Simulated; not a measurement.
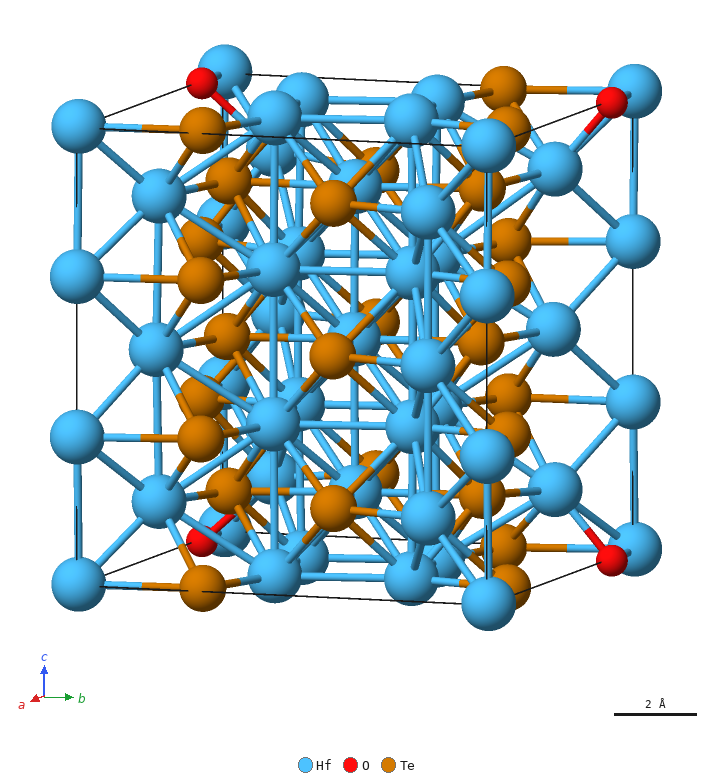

The structure (ball-and-stick view of the cell of the calculation, seen slightly off an axis). An atom can appear more than once, as a periodic image.

# Run report: Hf₃₀Te₂₃O, single-point calculation (part 1 of 3)

Hf₃₀Te₂₃O (defect cell, 54 atoms in the cell), computed with DFT PBE, scalar-relativistic, plane waves, PAW, spin-polarised.

The structure derives from a Materials Project entry.

Log
```
Engine: dft, aarch64-unknown-linux-gnu
Pseudopotentials: kind: paw
Pseudopotential: Hf, paw, valence charge 26, recommended cutoff 420 eV (normal), Hf.paw
Pseudopotential: O, paw, valence charge 6, recommended cutoff 420 eV (normal), O.paw
Pseudopotential: Te, paw, valence charge 16, recommended cutoff 420 eV (normal), Te.paw
Functional definition: PBE
  parameter kappa = 0.804
  parameter beta = 0.06672455060314922
  exchange = pbe_x(kappa = kappa, mu = beta*pi^2/3)
  correlation = pbe_c(beta = beta)
Crystal: 54 atoms, lattice volume = 1302.259 Å³
Basis set: ecut = 420 eV, 25377 PW (Γ), exchange–correlation on 144×144×160 points (8 copies of the dense FFT grid, shifted against one another)
Bands: 694, of which v1, the nominal top of the filled ones, is band 577 counted from 1 (576 counted from 0)
Symmetry: 1 space group operations
Space group: P1 (ITA 1), of the structure as read, at distance tolerance 1.1e-4 Å
Magnetic group: BNS 1.1 (UNI 1), of the structure as read, at distance tolerance 1.1e-4 Å
k-points: 1
Non-local potential: Hf, projectors of the file, l = 0: 3, l = 1: 2, l = 2: 2, l = 3: 3
Non-local potential: O, projectors of the file, l = 0: 2, l = 1: 2, l = 2: 1
Non-local potential: Te, projectors of the file, l = 0: 2, l = 1: 2, l = 2: 2, l = 3: 2
PAW form: soft (Blöchl's): semilocal exchange-correlation on the pseudo side does not see the compensation charge
PAW one-centre angular grid: Hf, 590 points (default); XC on 64 Gauss nodes
PAW one-centre angular grid: O, 110 points (default); XC on 64 Gauss nodes
PAW one-centre angular grid: Te, 590 points (default); XC on 64 Gauss nodes
Initial density: superposition of atomic densities (chi_scale 0.1, normalization cell, long waves kept (reshape's long-wave potential 0.36 eV rms))
Starting moments: Σ|m| = 1.2 μB on 6 of 54 sites
Initial wavefunctions: pseudopotential atomic-orbital guess
Functional: x = pbe(κ = 0.804, μ = 0.2195149727645171), c = pbe(β = 0.06672455060314922)
SCF iter   1: F=—  HF=-632943.164841 eV  |F-HF|=—  |Δ(HF+E_count)|=         —  Δρ=5.82e-2 (↑5.82e-2 ↓5.73e-2)  dr2=1.26e3  dr2_m=3.73e-2  M=0.323 μB ∫|m|=0.402 μB  β_m=0.30  ethr=3.10e-3  ⟨swp⟩=6.0  Hψ=4363  notcnv=0  defer=131
Mixer restart at iter 1: flushing history
preconditioner: auto → Kerker (q_TF=auto, 2.674 Å⁻¹)  [metal: Δε(μ)=0.010 eV  Ē_g=20.965 eV  σ=0.050 eV  W_gap=0.11  n_scr=420 (ndim 8)  ℏωp=33.8 eV  f_vac=0.032  D(μ)=67.31/eV (n_scr^D=626)]
spin=Collinear: Kerker preconditioning applied to the charge; magnetization (m = ρ↑ − ρ↓) channel mixes plain (no charge-response kernel on spin).
SCF iter   2: F=—  HF=-632867.734707 eV  |F-HF|=—  |Δ(HF+E_count)|=    7.54e1  Δρ=3.81e-2 (↑3.81e-2 ↓3.76e-2)  dr2=6.35e2  dr2_m=2.56e-2  M=0.276 μB ∫|m|=0.337 μB  β_m=0.56  ethr=3.10e-3  ⟨swp⟩=2.0  Hψ=2304  notcnv=0  defer=212
SCF iter   3: F=—  HF=-632795.431795 eV  |F-HF|=—  |Δ(HF+E_count)|=    7.23e1  Δρ=1.29e-2 (↑1.29e-2 ↓1.29e-2)  dr2=7.79e1  dr2_m=6.81e-4  M=0.098 μB ∫|m|=0.151 μB  β_m=0.52  ethr=3.10e-3  ⟨swp⟩=3.0  Hψ=3426  notcnv=0  defer=208
SCF iter   4: F=—  HF=-632785.191236 eV  |F-HF|=—  |Δ(HF+E_count)|=    1.02e1  Δρ=8.30e-3 (↑8.30e-3 ↓8.27e-3)  dr2=1.73e1  dr2_m=3.33e-4  M=0.108 μB ∫|m|=0.138 μB  β_m=0.62  ethr=3.10e-3  ⟨swp⟩=2.0  Hψ=2728  notcnv=0  defer=208
SCF iter   5: F=—  HF=-632782.440312 eV  |F-HF|=—  |Δ(HF+E_count)|=    2.75e0  Δρ=4.71e-3 (↑4.71e-3 ↓4.71e-3)  dr2=4.35e0  dr2_m=1.02e-4  M=0.097 μB ∫|m|=0.114 μB  β_m=0.78  ethr=1.50e-3  ⟨swp⟩=2.0  Hψ=2098  notcnv=0  defer=208
SCF iter   6: F=—  HF=-632781.680895 eV  |F-HF|=—  |Δ(HF+E_count)|=   7.59e-1  Δρ=2.19e-3 (↑2.19e-3 ↓2.19e-3)  dr2=1.25e0  dr2_m=2.42e-6  M=0.103 μB ∫|m|=0.118 μB  β_m=0.81  ethr=3.77e-4  ⟨swp⟩=2.0  Hψ=1882  notcnv=0  defer=208
SCF iter   7: F=—  HF=-632781.631279 eV  |F-HF|=—  |Δ(HF+E_count)|=   4.96e-2  Δρ=1.54e-3 (↑1.54e-3 ↓1.54e-3)  dr2=4.69e-1  dr2_m=1.56e-6  M=0.101 μB ∫|m|=0.117 μB  β_m=0.74  ethr=1.08e-4  ⟨swp⟩=2.0  Hψ=2520  notcnv=0  defer=208
SCF iter   8: F=—  HF=-632781.549196 eV  |F-HF|=—  |Δ(HF+E_count)|=   8.21e-2  Δρ=1.02e-3 (↑1.02e-3 ↓1.02e-3)  dr2=1.77e-1  dr2_m=1.82e-6  M=0.097 μB ∫|m|=0.113 μB  β_m=0.72  ethr=4.06e-5  ⟨swp⟩=2.0  Hψ=2560  notcnv=0  defer=208
SCF iter   9: F=—  HF=-632781.537208 eV  |F-HF|=—  |Δ(HF+E_count)|=   1.20e-2  Δρ=5.45e-4 (↑5.45e-4 ↓5.43e-4)  dr2=6.09e-2  dr2_m=2.91e-6  M=0.099 μB ∫|m|=0.116 μB  β_m=0.86  ethr=1.53e-5  ⟨swp⟩=2.0  Hψ=2285  notcnv=0  defer=208
SCF iter  10: F=—  HF=-632781.546535 eV  |F-HF|=—  |Δ(HF+E_count)|=   9.33e-3  Δρ=2.75e-4 (↑2.75e-4 ↓2.72e-4)  dr2=1.50e-2  dr2_m=4.18e-6  M=0.097 μB ∫|m|=0.113 μB  β_m=0.90  ethr=5.28e-6  ⟨swp⟩=2.0  Hψ=2706  notcnv=0  defer=208
SCF iter  11: F=—  HF=-632781.550599 eV  |F-HF|=—  |Δ(HF+E_count)|=   4.06e-3  Δρ=2.11e-4 (↑2.11e-4 ↓2.10e-4)  dr2=7.37e-3  dr2_m=2.59e-7  M=0.098 μB ∫|m|=0.113 μB  β_m=0.74  ethr=1.30e-6  ⟨swp⟩=2.0  Hψ=2536  notcnv=0  defer=208
SCF iter  12: F=—  HF=-632781.549078 eV  |F-HF|=—  |Δ(HF+E_count)|=   1.52e-3  Δρ=1.13e-4 (↑1.13e-4 ↓1.13e-4)  dr2=3.04e-3  dr2_m=3.71e-8  M=0.096 μB ∫|m|=0.112 μB  β_m=0.87  ethr=6.38e-7  ⟨swp⟩=2.0  Hψ=2544  notcnv=0  defer=208
SCF iter  13: F=—  HF=-632781.549818 eV  |F-HF|=—  |Δ(HF+E_count)|=   7.40e-4  Δρ=6.31e-5 (↑6.31e-5 ↓6.28e-5)  dr2=9.91e-4  dr2_m=1.49e-8  M=0.095 μB ∫|m|=0.111 μB  β_m=0.94  ethr=2.63e-7  ⟨swp⟩=2.0  Hψ=2491  notcnv=0  defer=208
SCF iter  14: F=—  HF=-632781.550141 eV  |F-HF|=—  |Δ(HF+E_count)|=   3.23e-4  Δρ=4.29e-5 (↑4.29e-5 ↓4.29e-5)  dr2=4.50e-4  dr2_m=1.02e-8  M=0.094 μB ∫|m|=0.109 μB  β_m=0.81  ethr=8.59e-8  ⟨swp⟩=2.0  Hψ=2497  notcnv=0  defer=208
SCF iter  15: F=—  HF=-632781.550152 eV  |F-HF|=—  |Δ(HF+E_count)|=   1.05e-5  Δρ=2.59e-5 (↑2.59e-5 ↓2.58e-5)  dr2=2.13e-4  dr2_m=6.92e-9  M=0.093 μB ∫|m|=0.108 μB  β_m=0.73  ethr=3.90e-8  ⟨swp⟩=2.0  Hψ=2536  notcnv=0  defer=208
SCF iter  16: F=—  HF=-632781.550146 eV  |F-HF|=—  |Δ(HF+E_count)|=   5.80e-6  Δρ=1.93e-5 (↑1.92e-5 ↓1.93e-5)  dr2=9.06e-5  dr2_m=7.44e-9  M=0.092 μB ∫|m|=0.107 μB  β_m=0.81  ethr=1.85e-8  ⟨swp⟩=2.0  Hψ=2535  notcnv=0  defer=208
SCF iter  17: F=—  HF=-632781.550177 eV  |F-HF|=—  |Δ(HF+E_count)|=   3.09e-5  Δρ=1.14e-5 (↑1.13e-5 ↓1.14e-5)  dr2=2.12e-5  dr2_m=7.04e-9  M=0.090 μB ∫|m|=0.105 μB  β_m=0.77  ethr=7.85e-9  ⟨swp⟩=2.0  Hψ=2101  notcnv=0  defer=208
SCF iter  18: F=—  HF=-632781.550175 eV  |F-HF|=—  |Δ(HF+E_count)|=   1.83e-6  Δρ=6.60e-6 (↑6.42e-6 ↓6.60e-6)  dr2=6.46e-6  dr2_m=6.84e-9  M=0.089 μB ∫|m|=0.104 μB  β_m=0.80  ethr=1.84e-9  ⟨swp⟩=2.0  Hψ=2498  notcnv=0  defer=208
SCF iter  19: F=—  HF=-632781.550175 eV  |F-HF|=—  |Δ(HF+E_count)|=   3.66e-7  Δρ=4.94e-6 (↑4.88e-6 ↓4.94e-6)  dr2=2.72e-6  dr2_m=7.10e-9  M=0.088 μB ∫|m|=0.103 μB  β_m=0.81  ethr=5.59e-10  ⟨swp⟩=2.0  Hψ=2534  notcnv=0  defer=208
SCF iter  20: F=—  HF=-632781.550175 eV  |F-HF|=—  |Δ(HF+E_count)|=   6.10e-7  Δρ=2.81e-6 (↑2.81e-6 ↓2.78e-6)  dr2=1.21e-6  dr2_m=6.66e-9  M=0.087 μB ∫|m|=0.101 μB  β_m=0.67  ethr=2.36e-10  ⟨swp⟩=2.0  Hψ=2544  notcnv=0  defer=208
SCF iter  21: F=—  HF=-632781.550175 eV  |F-HF|=—  |Δ(HF+E_count)|=   1.03e-7  Δρ=1.97e-6 (↑1.97e-6 ↓1.92e-6)  dr2=5.60e-7  dr2_m=6.79e-9  M=0.087 μB ∫|m|=0.101 μB  β_m=0.65  ethr=1.05e-10  ⟨swp⟩=2.0  Hψ=2536  notcnv=0  defer=208
SCF iter  22: F=—  HF=-632781.550175 eV  |F-HF|=—  |Δ(HF+E_count)|=   2.68e-8  Δρ=1.30e-6 (↑1.30e-6 ↓1.28e-6)  dr2=1.93e-7  dr2_m=6.58e-9  M=0.086 μB ∫|m|=0.100 μB  β_m=0.80  ethr=4.86e-11  ⟨swp⟩=2.0  Hψ=2529  notcnv=0  defer=208
SCF iter  23: F=—  HF=-632781.550175 eV  |F-HF|=—  |Δ(HF+E_count)|=   1.25e-7  Δρ=1.04e-6 (↑1.00e-6 ↓1.04e-6)  dr2=9.65e-8  dr2_m=5.79e-9  M=0.085 μB ∫|m|=0.099 μB  β_m=0.78  ethr=8.67e-12  ⟨swp⟩=11.0  Hψ=8532  notcnv=0
SCF iter  24: F=—  HF=-632781.550175 eV  |F-HF|=—  |Δ(HF+E_count)|=   5.79e-8  Δρ=8.90e-7 (↑8.35e-7 ↓8.90e-7)  dr2=6.48e-8  dr2_m=5.65e-9  M=0.084 μB ∫|m|=0.098 μB  β_m=0.87  ethr=8.36e-12  ⟨swp⟩=4.0  Hψ=4109  notcnv=0
SCF iter  25: F=—  HF=-632781.550175 eV  |F-HF|=—  |Δ(HF+E_count)|=   5.52e-8  Δρ=7.86e-7 (↑7.86e-7 ↓7.12e-7)  dr2=1.84e-8  dr2_m=5.48e-9  M=0.083 μB ∫|m|=0.096 μB  β_m=0.94  ethr=5.62e-12  ⟨swp⟩=3.5  Hψ=3417  notcnv=0
SCF iter  26: F=—  HF=-632781.550176 eV  |F-HF|=—  |Δ(HF+E_count)|=   4.94e-8  Δρ=7.21e-7 (↑7.21e-7 ↓6.65e-7)  dr2=7.23e-9  dr2_m=5.26e-9  M=0.081 μB ∫|m|=0.094 μB  β_m=0.97  ethr=1.59e-12  ⟨swp⟩=3.0  Hψ=3416  notcnv=0
SCF iter  27: F=—  HF=-632781.550176 eV  |F-HF|=—  |Δ(HF+E_count)|=   3.91e-8  Δρ=6.91e-7 (↑6.78e-7 ↓6.91e-7)  dr2=2.80e-9  dr2_m=5.07e-9  M=0.080 μB ∫|m|=0.093 μB  β_m=0.90  ethr=1.00e-12  ⟨swp⟩=4.0  Hψ=3605  notcnv=0
SCF iter  28: F=—  HF=-632781.550176 eV  |F-HF|=—  |Δ(HF+E_count)|=   8.63e-8  Δρ=7.00e-7 (↑6.67e-7 ↓7.00e-7)  dr2=1.41e-8  dr2_m=4.64e-9  M=0.077 μB ∫|m|=0.089 μB  β_m=0.95  ethr=1.00e-12  ⟨swp⟩=4.0  Hψ=3704  notcnv=0
SCF iter  29: F=—  HF=-632781.550176 eV  |F-HF|=—  |Δ(HF+E_count)|=   4.76e-8  Δρ=6.49e-7 (↑6.27e-7 ↓6.49e-7)  dr2=8.59e-9  dr2_m=4.42e-9  M=0.075 μB ∫|m|=0.087 μB  β_m=0.98  ethr=1.00e-12  ⟨swp⟩=3.5  Hψ=3552  notcnv=0
SCF iter  30: F=—  HF=-632781.550176 eV  |F-HF|=—  |Δ(HF+E_count)|=   1.49e-8  Δρ=6.32e-7 (↑6.12e-7 ↓6.32e-7)  dr2=2.62e-9  dr2_m=4.34e-9  M=0.075 μB ∫|m|=0.087 μB  β_m=0.99  ethr=1.00e-12  ⟨swp⟩=3.0  Hψ=3101  notcnv=0
SCF iter  31: F=—  HF=-632781.550176 eV  |F-HF|=—  |Δ(HF+E_count)|=   2.93e-8  Δρ=6.04e-7 (↑6.04e-7 ↓5.95e-7)  dr2=1.60e-9  dr2_m=4.22e-9  M=0.074 μB ∫|m|=0.086 μB  β_m=0.99  ethr=1.00e-12  ⟨swp⟩=3.0  Hψ=3414  notcnv=0
SCF iter  32: F=—  HF=-632781.550176 eV  |F-HF|=—  |Δ(HF+E_count)|=   3.57e-8  Δρ=5.91e-7 (↑5.91e-7 ↓5.85e-7)  dr2=1.05e-9  dr2_m=4.06e-9  M=0.072 μB ∫|m|=0.084 μB  β_m=1.00  ethr=1.00e-12  ⟨swp⟩=3.0  Hψ=3416  notcnv=0
SCF iter  33: F=—  HF=-632781.550176 eV  |F-HF|=—  |Δ(HF+E_count)|=   6.12e-8  Δρ=5.72e-7 (↑5.63e-7 ↓5.72e-7)  dr2=5.08e-10  dr2_m=3.77e-9  M=0.070 μB ∫|m|=0.081 μB  β_m=1.00  ethr=1.00e-12  ⟨swp⟩=3.0  Hψ=3417  notcnv=0
SCF iter  34: F=—  HF=-632781.550176 eV  |F-HF|=—  |Δ(HF+E_count)|=   1.74e-7  Δρ=5.10e-7 (↑5.03e-7 ↓5.10e-7)  dr2=9.05e-10  dr2_m=3.00e-9  M=0.063 μB ∫|m|=0.073 μB  β_m=1.00  ethr=1.00e-12  ⟨swp⟩=5.0  Hψ=5450  notcnv=0
SCF iter  35: F=—  HF=-632781.550176 eV  |F-HF|=—  |Δ(HF+E_count)|=   2.22e-7  Δρ=4.35e-7 (↑4.16e-7 ↓4.35e-7)  dr2=2.04e-9  dr2_m=2.02e-9  M=0.052 μB ∫|m|=0.060 μB  ethr=1.00e-12  ⟨swp⟩=1.0  Hψ=4997  notcnv=0
Mixer restart at iter 35: flushing history
iteration 35: the SCF's residuals had fallen too slowly under its mixing. It goes on by minimising its free energy, and can end on another state than longer mixing would; under `scf.algorithm: density_mixing` no SCF does so, but by `scf.convergence.dm_fallback`
SCF iter  36: F=—  HF=-632781.550176 eV  |F-HF|=—  |Δ(HF+E_count)|=   6.44e-8  Δρ=3.93e-7 (↑3.53e-7 ↓3.93e-7)  dr2=6.78e-10  dr2_m=1.56e-9  M=0.048 μB ∫|m|=0.056 μB  ethr=1.00e-12  ⟨swp⟩=2.0  Hψ=6482  notcnv=0
SCF iter  37: F=-632781.550177 eV  HF=-632781.550177 eV  |F-HF|=2.75e-8  |Δ(HF+E_count)|=   3.53e-7  Δρ=6.64e-7 (↑6.64e-7 ↓5.43e-7)  dr2=1.88e-8  dr2_m=4.94e-10  M=0.020 μB ∫|m|=0.024 μB  ethr=1.00e-12  ⟨swp⟩=5.0  Hψ=5921  notcnv=0
SCF iter  38: F=-632781.550177 eV  HF=-632781.550177 eV  |F-HF|=2.74e-8  |Δ(HF+E_count)|=  1.16e-10  Δρ=6.64e-7 (↑6.64e-7 ↓5.43e-7)  dr2=1.88e-8  dr2_m=4.94e-10  M=0.020 μB ∫|m|=0.024 μB  ethr=1.00e-12  ⟨swp⟩=2.0  Hψ=4449  notcnv=0
SCF 1 converged in 38 iterations: F = -632781.550177 eV  dr2 = 1.88e-8
  greatest PAW one-centre occupation: 0.998 electrons in one spin orbital (limit 2), on the Hf atom at site 18 (counted from 0), in its partial waves of l = 3
iteration 38: the least curvature of the free energy that was read at this close is 0.010 (0.135 in the run's own bands): near zero (its residual is 0.005), and the free energy falls along no way that was tried (none was if the reading's last walks met no value under 0.05)
From beside the converged state, stage 1: an SCF sets out from a point there. Its free energy F lies at F - F(close) = +5.329e-5 eV
Initial density: handed on by an earlier stage of this run
Starting moments: Σ|m| = 1.2 μB on 6 of 54 sites; this step starts from the density that it was given
Initial wavefunctions: those handed on with the density
```

Run time: the run behind this (54 atoms in its input) took 38 min (wall time) on 8 threads of Arm Neoverse N1, with a peak memory of 5.5 GiB. Command: `dft run input.yaml --threads 8 --pin off --max-ram 16384MiB --backend cpu --events-out ev --progress --plain --runs-dir out`. The host was shared with other jobs. The program was a development build.
